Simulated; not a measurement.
Consider RhSe$_{2}$.

Space group Pa-3; not relaxed (largest force 0.6 eV/Å); the calculation finds a residual pressure of about 8 GPa at this fixed cell.

```
CELL_PARAMETERS angstrom
5.98200 0.00000 0.00000
0.00000 5.98200 0.00000
0.00000 0.00000 5.98200
ATOMIC_POSITIONS crystal
Rh 0.00000 0.00000 0.00000
Rh 0.50000 0.00000 0.50000
Rh 0.50000 0.50000 0.00000
Rh 0.00000 0.50000 0.50000
Se 0.38270 0.38270 0.38270
Se 0.11730 0.61730 0.88270
Se 0.88270 0.11730 0.61730
Se 0.61730 0.88270 0.11730
Se 0.61730 0.61730 0.61730
Se 0.88270 0.38270 0.11730
Se 0.11730 0.88270 0.38270
Se 0.38270 0.11730 0.88270
```

Theory: DFT PBE, scalar-relativistic, plane waves, PAW.

> Predict the deformation density (crystal less neutral atoms): where will charge gather?

Se–Se (2.43 Å): Δρ is +0.11 e/Å³ at the midpoint, where it peaks: a build-up of bond charge.
Rh–Se (2.50 Å): Δρ is +0.09 e/Å³ at the midpoint.
Over the whole cell, outside the masked cores, the largest gain, 0.11 e/Å³, lies 1.1 Å from a selenium nucleus and 1.4 Å from a rhodium one, and the largest loss lies at the edge of the masked core of Se.
The rearranged charge, half the integral of |Δρ|, is about 0.24 e an atom.
Bader charges: Rh +0.15 and Se −0.07 e.

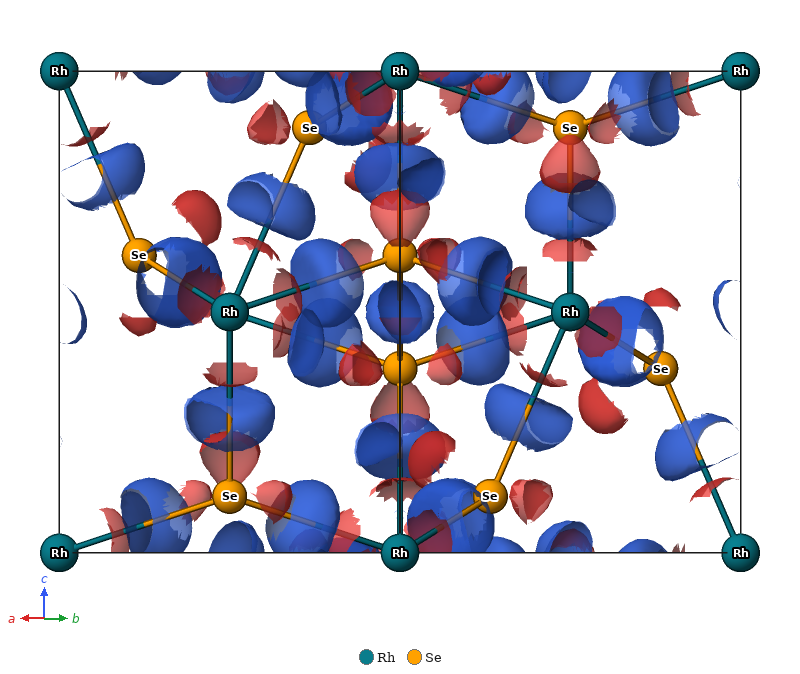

Computed deformation density: blue surfaces at +0.05 and red ones at −0.05 e/Å³, in the conventional cell seen along [110] (the regions close to the nuclei are left out).

Cores are masked to 0.9 Å (Rh) and 0.8 Å (Se).

In a PAW calculation such maps are meaningful between the atoms, not at the nuclei.

The run behind this (12 atoms in its input) took 2.7 min (wall time) on one thread of Arm Neoverse V1, with a peak memory of 0.71 GiB. Launch command: `dft run input.yaml --threads 1 --pin off --max-ram 3072MiB --backend cpu --events-out ev --progress --plain --runs-dir out`. The host was shared, so the time is rough. The program was a development build.
